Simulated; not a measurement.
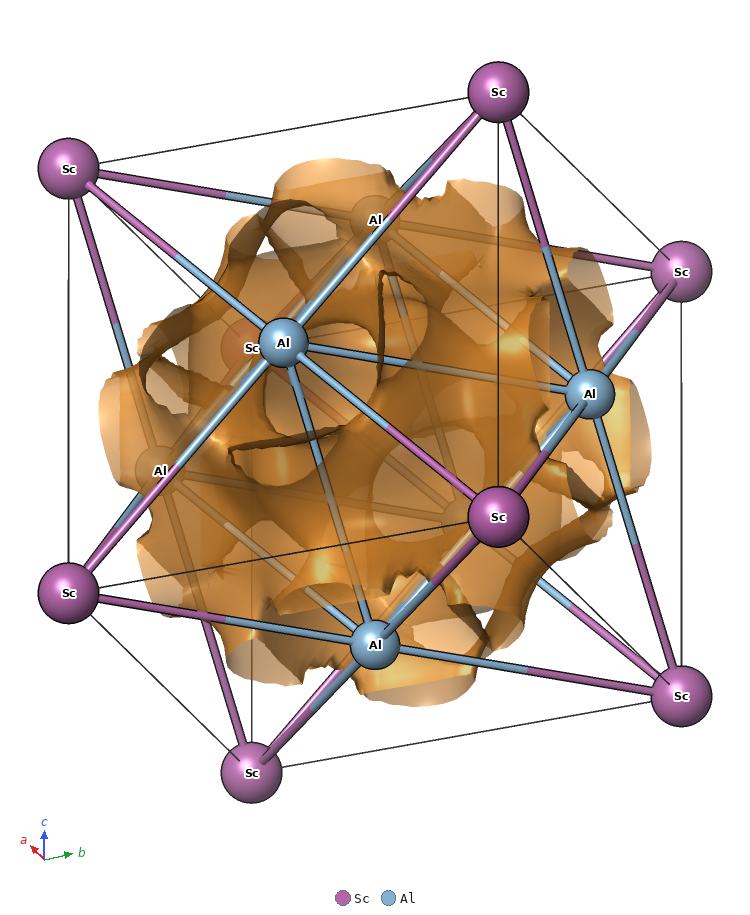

*ScAl3. Isosurface of the electron localisation function at 0.6 (orange), seen at an oblique angle. Core shells and regions of very low density are left out. Sticks mark near contacts.*

Space group Pm-3m; a structure from a database of computed crystals, not necessarily the ambient phase.

All numbers below come from DFT LDA, scalar-relativistic, plane waves, PAW.

```cif
data_structure
_symmetry_space_group_name_H-M 'P 1'
_symmetry_Int_Tables_number 1
_cell_length_a 4.0316
_cell_length_b 4.0316
_cell_length_c 4.0316
_cell_angle_alpha 90.000
_cell_angle_beta 90.000
_cell_angle_gamma 90.000
_cell_volume 65.53
loop_
_atom_site_label
_atom_site_type_symbol
_atom_site_fract_x
_atom_site_fract_y
_atom_site_fract_z
_atom_site_occupancy
Sc1 Sc 0.00000 0.00000 0.00000 1
Al1 Al 0.50000 0.00000 0.50000 1
Al2 Al 0.00000 0.50000 0.50000 1
Al3 Al 0.50000 0.50000 0.00000 1
```

**What do the ELF domains correspond to?**

The surface consists of one network that runs through the whole crystal, counted in one cell of 4 atoms. Any copies at cell faces, edges or corners count once. Along the contacts the grid gives the following. Sc–Al (2.85 Å): the ELF peaks at about 0.60 in the valence shell of Al, 1.0 Å from its nucleus, and is about 0.30 at the midpoint; no shared electron pair shows on this line. Al–Al (2.85 Å): the ELF peaks at about 0.70 between the atoms.

Run time: the LDA cell relaxation behind this (4 atoms in its input) needed 8.9 s of wall time on one thread of Intel Xeon 6975P-C (Granite Rapids), with a peak memory of 0.39 GiB. The command was `dft run input.yaml --threads 1 --pin off --max-ram 3072MiB --backend cpu --events-out ev --progress --plain --runs-dir out`. The host was shared, so the time is rough. The program was a development build.
